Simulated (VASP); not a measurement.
## CdO: geometry relaxation (part 3 of 3)

The same run, continued: CdO (P6₃mc, 4 atoms in the cell); Kohn-Sham DFT of a periodic cell, revPBE, VASP PAW PBE potentials, recommended, no spin polarisation (VASP 6.6.1); cutoff 600 eV, 8×8×5 k-mesh, fermi-dirac of 0.05 eV. The structure derives from a Materials Project entry.

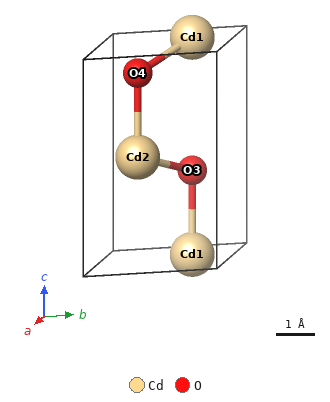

*The geometry at step 5 of the log (ball-and-stick view of the cell of the calculation, seen slightly off an axis; atoms are numbered from 1 in the order of the input).*

### Parts of OUTCAR, continued
```
  FORCE on cell =-STRESS in cart. coord.  units (eV):
  Direction    XX          YY          ZZ          XY          YZ          ZX
  --------------------------------------------------------------------------------------
  -------------------------------------------------------------------------------------
  Total        0.0702667      0.0702667     -0.0207751     -0.0000000      0.0000000      0.0000000
  in kB        1.6061746      1.6061746     -0.4748832     -0.0000000      0.0000000      0.0000000
  external PRESSURE =       0.9124886 kB  Pullay stress =       0.0000000 kB

 VOLUME and BASIS-vectors are now :
 -----------------------------------------------------------------------------
  energy-cutoff  :      600.00
  volume of cell :       70.09
      direct lattice vectors                 reciprocal lattice vectors
     3.712053416 -0.000000000 -0.000000000     0.269392675  0.155533934 -0.000000000
    -1.856026708  3.214732559  0.000000000     0.000000000  0.311067867 -0.000000000
     0.000000000  0.000000000  5.873652120     0.000000000 -0.000000000  0.170251826

 POSITION                                       TOTAL-FORCE (eV/Angst)
 -----------------------------------------------------------------------------------
     -0.00000      2.14316      5.86928         0.000000      0.000000      0.024902
      1.85603      1.07158      2.93246         0.000000     -0.000000      0.024902
     -0.00000      2.14316      2.26514        -0.000000     -0.000000     -0.024902
      1.85603      1.07158      5.20196        -0.000000     -0.000000     -0.024902
 -----------------------------------------------------------------------------------
    total drift:                               -0.000000      0.000000      0.000855

  FREE ENERGIE OF THE ION-ELECTRON SYSTEM (eV)
  ---------------------------------------------------
  free  energy   TOTEN  =       -14.1938995544 eV

  energy  without entropy=      -14.1925671375  energy(sigma->0) =      -14.19323335

--------------------------------------- Ionic step        9  -------------------------------------------

 number of electron      35.9999994 magnetization

------------------------ aborting loop because EDIFF is reached ----------------------------------------

  FORCE on cell =-STRESS in cart. coord.  units (eV):
  Direction    XX          YY          ZZ          XY          YZ          ZX
  --------------------------------------------------------------------------------------
  -------------------------------------------------------------------------------------
  Total       -0.0122166     -0.0122166     -0.0193420      0.0000000      0.0000000      0.0000000
  in kB       -0.2788116     -0.2788116     -0.4414300      0.0000000      0.0000000      0.0000000
  external PRESSURE =      -0.3330177 kB  Pullay stress =       0.0000000 kB

 VOLUME and BASIS-vectors are now :
 -----------------------------------------------------------------------------
  energy-cutoff  :      600.00
  volume of cell :       70.20
      direct lattice vectors                 reciprocal lattice vectors
     3.714161438 -0.000000000 -0.000000000     0.269239778  0.155445658 -0.000000000
    -1.857080719  3.216558159  0.000000000     0.000000000  0.310891316 -0.000000000
     0.000000000  0.000000000  5.876219642     0.000000000 -0.000000000  0.170177437

 POSITION                                       TOTAL-FORCE (eV/Angst)
 -----------------------------------------------------------------------------------
     -0.00000      2.14437      5.87364         0.000000     -0.000000      0.010332
      1.85708      1.07219      2.93553         0.000000      0.000000      0.010332
     -0.00000      2.14437      2.26434        -0.000000      0.000000     -0.010332
      1.85708      1.07219      5.20245        -0.000000     -0.000000     -0.010332
 -----------------------------------------------------------------------------------
    total drift:                               -0.000000      0.000000     -0.000323

  FREE ENERGIE OF THE ION-ELECTRON SYSTEM (eV)
  ---------------------------------------------------
  free  energy   TOTEN  =       -14.1940518369 eV

  energy  without entropy=      -14.1927131030  energy(sigma->0) =      -14.19338247

--------------------------------------- Ionic step       10  -------------------------------------------

 number of electron      35.9999994 magnetization

 Free energy of the ion-electron system (eV)
  ---------------------------------------------------
  ext. energy  EPLUGINS =         0.00000000
  ---------------------------------------------------
  free energy    TOTEN  =       -14.19405851 eV

  energy without entropy =      -14.19271815  energy(sigma->0) =      -14.19338833

 E-fermi :   0.0940     XC(G=0):  -9.5679     alpha+bet : -6.3214

 val. band max:        0.0038293114   @ k =   0.0000   0.0000   0.0000
 cond. band min:       0.8188650461   @ k =   0.0000   0.0000   0.2000
 fundamental gap:      0.8150357347
 Fermi energy:         0.0939522556

 k-point     1 :       0.0000    0.0000    0.0000
  band No.  band energies     occupation
      1     -16.5142      2.00000
      2     -16.2785      2.00000
      3      -6.8074      2.00000
      4      -6.8074      2.00000
      5      -6.7544      2.00000
      6      -6.6731      2.00000
      7      -6.6731      2.00000
      8      -6.2100      2.00000
      9      -6.2100      2.00000
     10      -6.0042      2.00000
     11      -6.0042      2.00000
     12      -5.8550      2.00000
     13      -3.5562      2.00000
     14      -0.5612      2.00000
     15      -0.5612      2.00000
     16      -0.1200      1.97266
     17      -0.0362      1.86220
     18       0.0038      1.71690
     19       0.0038      1.71690
     20       3.9501      0.00000
     21       6.5995      0.00000
     22      11.4748      0.00000

 k-point     2 :       0.1250   -0.0000    0.0000
  band No.  band energies     occupation
      1     -16.4847      2.00000
      2     -16.2666      2.00000
      3      -6.7965      2.00000
      4      -6.7655      2.00000
      5      -6.6998      2.00000
      6      -6.6371      2.00000
      7      -6.6130      2.00000
      8      -6.2333      2.00000
      9      -6.2119      2.00000
     10      -6.0767      2.00000
     11      -5.9978      2.00000
     12      -5.7861      2.00000
     13      -3.4330      2.00000
     14      -1.0521      2.00000
     15      -0.8475      2.00000
     16      -0.7089      2.00000
     17      -0.1352      1.97977
     18      -0.0824      1.94290
     19       0.9590      0.00000
     20       4.4169      0.00000
     21       6.6842      0.00000
     22      10.1019      0.00000

 k-point     3 :       0.2500   -0.0000    0.0000
  band No.  band energies     occupation
      1     -16.4112      2.00000
      2     -16.2408      2.00000
      3      -6.7396      2.00000
      4      -6.6829      2.00000
      5      -6.5900      2.00000
      6      -6.5037      2.00000
      7      -6.4601      2.00000
      8      -6.2811      2.00000
      9      -6.1852      2.00000
     10      -6.1483      2.00000
     11      -5.9852      2.00000
     12      -5.7131      2.00000
     13      -3.1256      2.00000
     14      -2.0089      2.00000
     15      -1.5359      2.00000
     16      -1.0655      2.00000
     17      -0.3483      1.99971
     18      -0.3011      1.99926
     19       2.1120      0.00000
     20       5.3883      0.00000
     21       6.9344      0.00000
     22       8.2937      0.00000

 k-point     4 :       0.3750   -0.0000    0.0000
  band No.  band energies     occupation
      1     -16.3315      2.00000
      2     -16.2224      2.00000
      3      -6.7116      2.00000
      4      -6.6367      2.00000
      5      -6.4484      2.00000
      6      -6.3332      2.00000
      7      -6.2998      2.00000
      8      -6.2649      2.00000
      9      -6.1068      2.00000
     10      -6.0996      2.00000
     11      -5.9720      2.00000
     12      -5.7106      2.00000
     13      -3.0389      2.00000
     14      -2.6687      2.00000
     15      -2.0230      2.00000
     16      -1.4296      2.00000
     17      -0.6621      2.00000
     18      -0.5336      1.99999
     19       3.3697      0.00000
     20       6.2130      0.00000
     21       6.7057      0.00000
     22       7.2854      0.00000

 k-point     5 :       0.5000   -0.0000    0.0000
  band No.  band energies     occupation
      1     -16.2930      2.00000
      2     -16.2206      2.00000
      3      -6.7135      2.00000
      4      -6.6283      2.00000
      5      -6.3799      2.00000
      6      -6.3557      2.00000
      7      -6.2345      2.00000
      8      -6.1647      2.00000
      9      -6.0431      2.00000
     10      -5.9648      2.00000
     11      -5.8775      2.00000
     12      -5.8544      2.00000
     13      -3.3078      2.00000
     14      -2.7968      2.00000
     15      -2.0190      2.00000
     16      -1.5847      2.00000
     17      -0.8585      2.00000
     18      -0.6340      2.00000
     19       4.2328      0.00000
     20       5.7473      0.00000
     21       6.8039      0.00000
     22       7.0566      0.00000

 [... the levels of 18 k-points are left out ...]

 k-point    24 :       0.3750   -0.0000    0.4000
  band No.  band energies     occupation
      1     -16.2884      2.00000
      2     -16.2546      2.00000
      3      -6.7129      2.00000
      4      -6.6429      2.00000
      5      -6.5224      2.00000
      6      -6.4161      2.00000
      7      -6.3218      2.00000
      8      -6.2861      2.00000
      9      -6.0677      2.00000
     10      -6.0306      2.00000
     11      -5.9895      2.00000
     12      -5.8725      2.00000
     13      -3.0250      2.00000
     14      -2.8409      2.00000
     15      -1.2173      2.00000
     16      -1.1044      2.00000
     17      -0.8284      2.00000
     18      -0.7410      2.00000
     19       3.9207      0.00000
     20       4.7334      0.00000
     21       6.9388      0.00000
     22       7.2813      0.00000

 [... further k-points ...]

------------------------ aborting loop because EDIFF is reached ----------------------------------------

  FORCE on cell =-STRESS in cart. coord.  units (eV):
  Direction    XX          YY          ZZ          XY          YZ          ZX
  --------------------------------------------------------------------------------------
  -------------------------------------------------------------------------------------
  Total       -0.0325520     -0.0325520     -0.0177251      0.0000000      0.0000000      0.0000000
  in kB       -0.7426077     -0.7426077     -0.4043614      0.0000000      0.0000000      0.0000000
  external PRESSURE =      -0.6298589 kB  Pullay stress =       0.0000000 kB

 VOLUME and BASIS-vectors are now :
 -----------------------------------------------------------------------------
  energy-cutoff  :      600.00
  volume of cell :       70.23
      direct lattice vectors                 reciprocal lattice vectors
     3.714712455 -0.000000000 -0.000000000     0.269199840  0.155422600 -0.000000000
    -1.857356228  3.217035354  0.000000000     0.000000000  0.310845201 -0.000000000
     0.000000000  0.000000000  5.876890768     0.000000000 -0.000000000  0.170158004

 POSITION                                       TOTAL-FORCE (eV/Angst)
 -----------------------------------------------------------------------------------
     -0.00000      2.14469      5.87478         0.000000     -0.000000      0.006131
      1.85736      1.07235      2.93633         0.000000      0.000000      0.006131
     -0.00000      2.14469      2.26413        -0.000000      0.000000     -0.006131
      1.85736      1.07235      5.20257        -0.000000     -0.000000     -0.006131
 -----------------------------------------------------------------------------------
    total drift:                               -0.000000      0.000000     -0.001405

  FREE ENERGIE OF THE ION-ELECTRON SYSTEM (eV)
  ---------------------------------------------------
  free  energy   TOTEN  =       -14.1940585082 eV

  energy  without entropy=      -14.1927181464  energy(sigma->0) =      -14.19338833

 reached required accuracy - stopping structural energy minimisation
```

### CONTCAR
```
CdO
   1.00000000000000
     3.7147124549840478   -0.0000000000011129   -0.0000000000000000
    -1.8573562275439592    3.2170353538081788    0.0000000000000000
     0.0000000000000000    0.0000000000000000    5.8768907681376978
  Cd              O
     2     2
Direct
     0.3333333332999970    0.6666666667000030    0.9996404106873693
     0.6666666667000030    0.3333333332999970    0.4996404106873691
     0.3333333332999970    0.6666666667000030    0.3852595893126327
     0.6666666667000030    0.3333333332999970    0.8852595893126325

  0.00000000E+00  0.00000000E+00  0.00000000E+00
  0.00000000E+00  0.00000000E+00  0.00000000E+00
  0.00000000E+00  0.00000000E+00  0.00000000E+00
  0.00000000E+00  0.00000000E+00  0.00000000E+00
```

### Trajectory as extended XYZ (Å, eV, eV/Å), 10 frames, from step=0 to step=9
```
4
Lattice="3.6439 0.0000 0.0000 -1.8219 3.1557 0.0000 0.0000 0.0000 5.7285" Properties=species:S:1:pos:R:3:forces:R:3 step=0 energy=-14.11683
Cd    0.0000    2.1038    5.7208    0.0000   0.0000  -0.0148
Cd    1.8219    1.0519    2.8566    0.0000   0.0000  -0.0148
O     0.0000    2.1038    2.2126    0.0000   0.0000   0.0148
O     1.8219    1.0519    5.0768    0.0000   0.0000   0.0148
4
Lattice="3.7563 -0.0000 0.0000 -1.8781 3.2530 -0.0000 0.0000 0.0000 5.8987" Properties=species:S:1:pos:R:3:forces:R:3 step=1 energy=-14.18004
Cd    0.0000    2.1687    5.8901    0.0000   0.0000   0.0180
Cd    1.8781    1.0843    2.9407    0.0000   0.0000   0.0180
O     0.0000    2.1687    2.2790    0.0000   0.0000  -0.0180
O     1.8781    1.0843    5.2284    0.0000   0.0000  -0.0180
4
Lattice="3.7215 -0.0000 0.0000 -1.8608 3.2229 -0.0000 0.0000 0.0000 5.8461" Properties=species:S:1:pos:R:3:forces:R:3 step=2 energy=-14.19357
Cd    0.0000    2.1486    5.8377    0.0000   0.0000   0.0081
Cd    1.8608    1.0743    2.9147    0.0000   0.0000   0.0081
O     0.0000    2.1486    2.2585    0.0000   0.0000  -0.0081
O     1.8608    1.0743    5.1815    0.0000   0.0000  -0.0081
4
Lattice="3.7231 -0.0000 0.0000 -1.8615 3.2243 -0.0000 0.0000 0.0000 5.8484" Properties=species:S:1:pos:R:3:forces:R:3 step=3 energy=-14.19355
Cd    0.0000    2.1495    5.8401    0.0000   0.0000   0.0085
Cd    1.8615    1.0748    2.9159    0.0000   0.0000   0.0085
O     0.0000    2.1495    2.2594    0.0000   0.0000  -0.0085
O     1.8615    1.0748    5.1836    0.0000   0.0000  -0.0085
4
Lattice="3.7196 -0.0000 -0.0000 -1.8598 3.2212 0.0000 0.0000 0.0000 5.8511" Properties=species:S:1:pos:R:3:forces:R:3 step=4 energy=-14.19367
Cd    0.0000    2.1475    5.8431    0.0000   0.0000   0.0136
Cd    1.8598    1.0737    2.9176    0.0000   0.0000   0.0136
O     0.0000    2.1475    2.2601    0.0000   0.0000  -0.0136
O     1.8598    1.0737    5.1856    0.0000   0.0000  -0.0136
4
Lattice="3.7166 -0.0000 -0.0000 -1.8583 3.2187 0.0000 0.0000 0.0000 5.8534" Properties=species:S:1:pos:R:3:forces:R:3 step=5 energy=-14.19367
Cd    0.0000    2.1458    5.8458    0.0000   0.0000   0.0189
Cd    1.8583    1.0729    2.9191    0.0000   0.0000   0.0189
O     0.0000    2.1458    2.2606    0.0000   0.0000  -0.0189
O     1.8583    1.0729    5.1873    0.0000   0.0000  -0.0189
4
Lattice="3.7155 -0.0000 -0.0000 -1.8577 3.2177 0.0000 0.0000 0.0000 5.8585" Properties=species:S:1:pos:R:3:forces:R:3 step=6 energy=-14.19375
Cd    0.0000    2.1451    5.8517    0.0000   0.0000   0.0203
Cd    1.8577    1.0726    2.9224    0.0000   0.0000   0.0203
O     0.0000    2.1451    2.2618    0.0000   0.0000  -0.0203
O     1.8577    1.0726    5.1910    0.0000   0.0000  -0.0203
4
Lattice="3.7121 -0.0000 -0.0000 -1.8560 3.2147 0.0000 0.0000 0.0000 5.8737" Properties=species:S:1:pos:R:3:forces:R:3 step=7 energy=-14.19390
Cd    0.0000    2.1432    5.8693    0.0000   0.0000   0.0249
Cd    1.8560    1.0716    2.9325    0.0000   0.0000   0.0249
O     0.0000    2.1432    2.2651    0.0000   0.0000  -0.0249
O     1.8560    1.0716    5.2020    0.0000   0.0000  -0.0249
4
Lattice="3.7142 -0.0000 -0.0000 -1.8571 3.2166 0.0000 0.0000 0.0000 5.8762" Properties=species:S:1:pos:R:3:forces:R:3 step=8 energy=-14.19405
Cd    0.0000    2.1444    5.8736    0.0000   0.0000   0.0103
Cd    1.8571    1.0722    2.9355    0.0000   0.0000   0.0103
O     0.0000    2.1444    2.2643    0.0000   0.0000  -0.0103
O     1.8571    1.0722    5.2024    0.0000   0.0000  -0.0103
4
Lattice="3.7147 -0.0000 -0.0000 -1.8574 3.2170 0.0000 0.0000 0.0000 5.8769" Properties=species:S:1:pos:R:3:forces:R:3 step=9 energy=-14.19406
Cd    0.0000    2.1447    5.8748    0.0000   0.0000   0.0061
Cd    1.8574    1.0723    2.9363    0.0000   0.0000   0.0061
O     0.0000    2.1447    2.2641    0.0000   0.0000  -0.0061
O     1.8574    1.0723    5.2026    0.0000   0.0000  -0.0061
```

This output came from the following input.

### INCAR
```
ALGO     = Fast           # electronic algorithm
EDIFF    = 1E-6           # SCF threshold, eV
EDIFFG   = -0.01          # ionic threshold
ENCUT    = 600            # plane-wave cutoff, eV
GGA      = RE             # functional
IBRION   = 2              # ionic algorithm
ISIF     = 3              # what is computed and relaxed
ISMEAR   = -1             # smearing method
LASPH    = T              # aspherical terms in the spheres
LCHARG   = F              # write CHGCAR
LREAL    = F              # projectors in reciprocal space
LWAVE    = F              # write WAVECAR
NELM     = 80             # most SCF steps
NSW      = 60             # ionic steps
PREC     = Accurate       # precision mode
SIGMA    = 0.05           # smearing width, eV
```

### KPOINTS
```
k-points
0
Gamma
  8 8 5
```

### POSCAR
```
CdO
1.0
    3.6438946123      0.0000000000      0.0000000000
   -1.8219473062      3.1557053030      0.0000000000
    0.0000000000      0.0000000000      5.7284941100
Cd O
2 2
Direct
    0.3333333333      0.6666666667      0.9986615200
    0.6666666667      0.3333333333      0.4986615200
    0.3333333333      0.6666666667      0.3862384800
    0.6666666667      0.3333333333      0.8862384800
```

Launch command:
```bash
cat potpaw_PBE.64/Cd/POTCAR potpaw_PBE.64/O/POTCAR > POTCAR
mpirun -np 1 vasp_std > vasp.out
```

### Results in brief

```tsv
quantity	value
outcome	converged
space group (tolerance 0.01 Å)	P6₃mc (186)
electrons treated	36
free energy	−14.1941 eV
Fermi energy	0.094 eV
gap on the k-point mesh	none (metallic)
pressure	−0.06 GPa
final volume	70.23 Å³
largest force (length of the vector) at the end	0.006 eV/Å
final cell	a = 3.715 Å, b = 3.715 Å, c = 5.877 Å, α = 90.00°, β = 90.00°, γ = 120.00°
hardware	1 thread of Intel Xeon (Sapphire Rapids), 256 GiB of memory available, shared host
```

### Remarks

The volume changed by more than 5 % on the plane waves of the start, so the result carries a basis error; a second relaxation from the end is advised.
